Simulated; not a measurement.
Cell and atoms:

```cif
data_structure
_symmetry_space_group_name_H-M 'P 1'
_symmetry_Int_Tables_number 1
_cell_length_a 5.5777
_cell_length_b 5.5777
_cell_length_c 6.6284
_cell_angle_alpha 90.000
_cell_angle_beta 90.000
_cell_angle_gamma 120.000
_cell_volume 178.59
loop_
_atom_site_label
_atom_site_type_symbol
_atom_site_fract_x
_atom_site_fract_y
_atom_site_fract_z
_atom_site_occupancy
Sr1 Sr 0.00000 0.00000 0.00000 1
Ti1 Ti 0.00000 0.00000 0.50000 1
O1 O 0.66667 0.83333 0.33333 1
O2 O 0.16667 0.83333 0.33333 1
O3 O 0.16667 0.33333 0.33333 1
Sr2 Sr 0.66667 0.33333 0.33333 1
Ti2 Ti 0.66667 0.33333 0.83333 1
O4 O 0.33333 0.16667 0.66667 1
O5 O 0.83333 0.16667 0.66667 1
O6 O 0.83333 0.66667 0.66667 1
Sr3 Sr 0.33333 0.66667 0.66667 1
Ti3 Ti 0.33333 0.66667 0.16667 1
O7 O 0.00000 0.50000 0.00000 1
O8 O 0.50000 0.50000 0.00000 1
O9 O 0.50000 0.00000 0.00000 1
```

What does this file describe?

The stoichiometry is SrTiO$_{3}$. It belongs to space group R-3m (No. 166) and has a rhombohedral (trigonal R) lattice. The cell has 15 atoms, namely 3 Sr, 3 Ti, 9 O. The polyhedra are TiO6 octahedra; they share corners. Each Sr has twelve O in a cuboctahedral arrangement at 2.73 to 2.79 Å. The neighbours of Ti are six O in an octahedral arrangement at 1.95 Å. The O atoms are each bonded to four Sr and two Ti in a distorted octahedral arrangement (2.73 to 2.79 Å to Sr, 1.95 Å to Ti). The bonds build a three-dimensional framework.

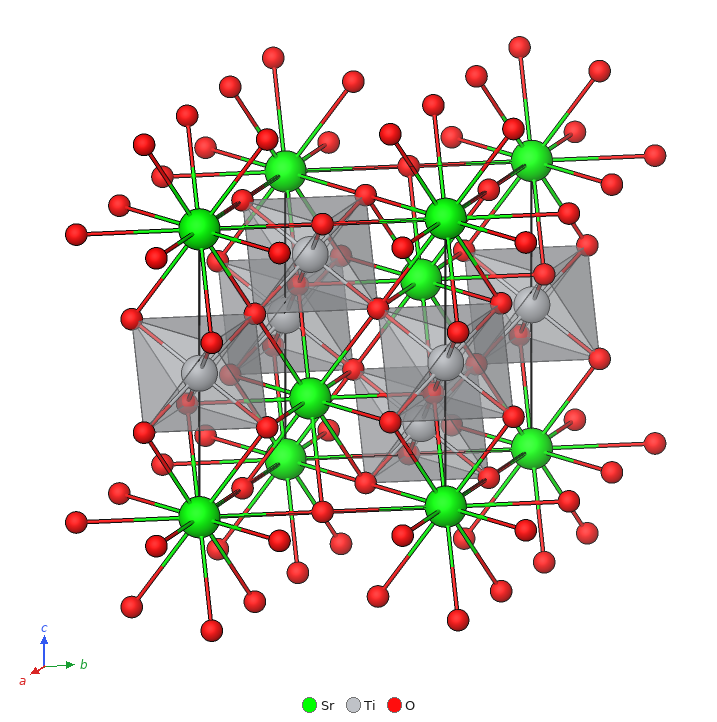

Crystal structure, polyhedral style, seen slightly off an axis. Thin lines show the conventional unit cell, with boundary atoms drawn in all their periodic places. Some atoms of the next cells are drawn as well. Colours: strontium green, titanium light grey, oxygen red.

The structure was taken from a structure as deposited in the Crystallography Open Database. The cell was then strained or its atoms displaced on purpose. The program was used for an electronic-structure calculation on it.

At this level of theory the cell isn't at rest (compressed, at 4 GPa), so its distances can differ from those at equilibrium, the more so the softer the solid.

Timing: the run behind this (5 atoms in its input) needed 17 s (wall time) on 2 threads of Arm Neoverse V2, with a peak memory of 0.87 GiB. Launch command: `dft run input.yaml --threads 2 --pin off --max-ram 6144MiB --backend cpu --events-out ev --progress --plain --runs-dir out`. The host was shared, so the time is rough. The program was a development build.
